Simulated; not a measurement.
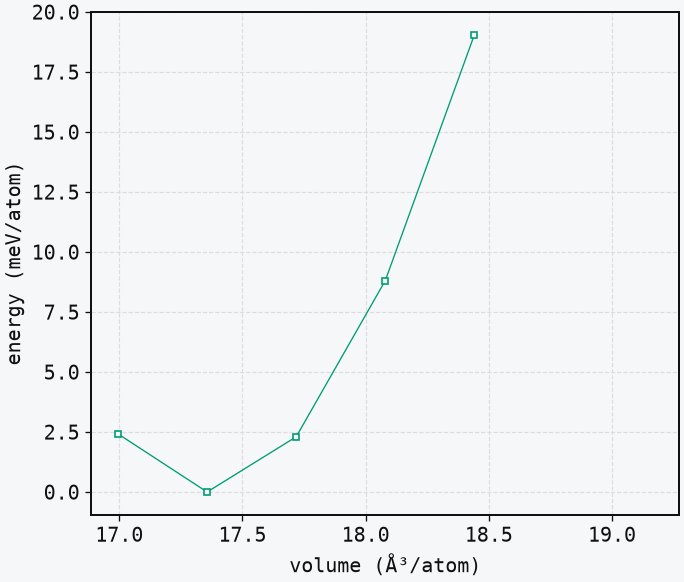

The figure shows the energy against volume for CrAgS₂, space group R3m (No. 160).

Cell as given: a = 7.119 Å, b = 7.119 Å, c = 7.119 Å, α = 28.44°, β = 28.44°, γ = 28.44°; 4 atoms.

Calculation: all-electron LAPW DFT, collinear spins; energies at scaled volumes of the given cell, shape and fractions fixed, counted from the fit's minimum, third-order Birch-Murnaghan fit. Level: PBEsol, collinear spin.

| setting | value |
| --- | --- |
| k mesh | 9×9×9 |
| occupations | Fermi–Dirac |
| smearing width | 0.05 eV |
| potentials | all electron LAPW, scalar relativistic |
| program settings | basis error eV/atom 0.002 |

The points at volume 18.80 Å³/atom and 19.16 Å³/atom are left out of the plot. What values does the calculation give there?

```tsv
volume (Å³/atom)	energy (meV/atom)
18.80	32.60
19.16	49.11
```

Keep in mind: shape and atomic fractions are frozen while scaling, which makes layered, chain and framework solids too stiff.

Run time: the PBEsol equation of state behind this (4 atoms in its input) took 6.9 min on 4 threads of AMD EPYC 7R13 (Zen 3). The host was shared with other jobs. The program was a development build.
